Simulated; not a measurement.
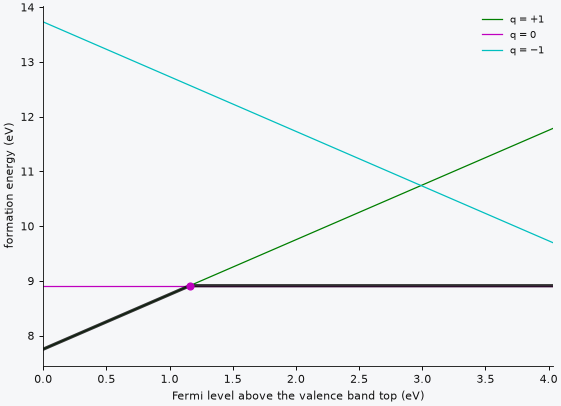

The figure shows the formation energy of each charge state against the Fermi level for substitution (removed N, added Sb) in AlN. The thick line follows the lowest charge state; the axis spans the host's computed gap.

Starting cell:
```
CELL_PARAMETERS angstrom
3.13020 0.00000 0.00000
-1.56510 2.71080 0.00000
0.00000 0.00000 5.01800
ATOMIC_POSITIONS crystal
Al 0.66667 0.33333 0.49920
Al 0.33333 0.66667 0.99920
N 0.66667 0.33333 0.88080
N 0.33333 0.66667 0.38080
```

How it was computed, with an electronic-structure code: charge states of a point defect in a periodic supercell, each relaxed, energies over the elements' standard states with the Fermi level at the host's valence band top, point-charge and potential alignment terms added, no band filling term, levels over that top; plane waves with PAW datasets; energies extrapolated to zero smearing. Level: PBE, allowed.

- host atoms in supercell: 48
- wave cutoff: 420 eV
- k mesh: 2×2×2
- occupations: Gaussian
- smearing width: 0.01 eV
- k shift: (0.5, 0.5, 0.5) (mesh steps)
- start displacement: 0 Å
- defect kind: substitution
- removed element: N
- added element: Sb
- defect place: (0.6667, 0.3333, 0.8808) (fraction of the host cell vector)
- host gap: 4.034 eV
- static dielectric xx yy zz: (8.29, 8.29, 9.84)

Q: At which Fermi levels does the stable charge change?

A: The stable charge changes at 1.16 eV (+1/0) above the valence band top.

Q: Which charge is stable in p-type, intrinsic and n-type conditions?

A: Of the charges run, the lowest is +1 at the valence band top, 0 at mid-gap and 0 at the conduction band bottom, 4.03 eV higher.

Keep in mind: a crossing between the sampled k points may be missed; bands overlap; charged cell in a neutralising background; coarse k mesh; small supercell; starting moments lost; symmetry that the supercell leaves at the site kept.

The computed values:

```csv
charge,formation energy with the Fermi level at the valence band top (eV)
+1,7.75
0,8.91
-1,13.73
```

Wall times with 48 atoms in the input: PBE single point, 3.9 s; PBE relaxation (3 runs), 62 s to 2.1 min each. They ran on 4 threads of Arm Neoverse V2. Launch command: `dft run input.yaml --threads 4 --pin off --max-ram 6144MiB --backend cpu --events-out ev --progress --plain --runs-dir out`. Each time covers all that its run computed. The machines were shared, so the times are rough. The program was a development build.
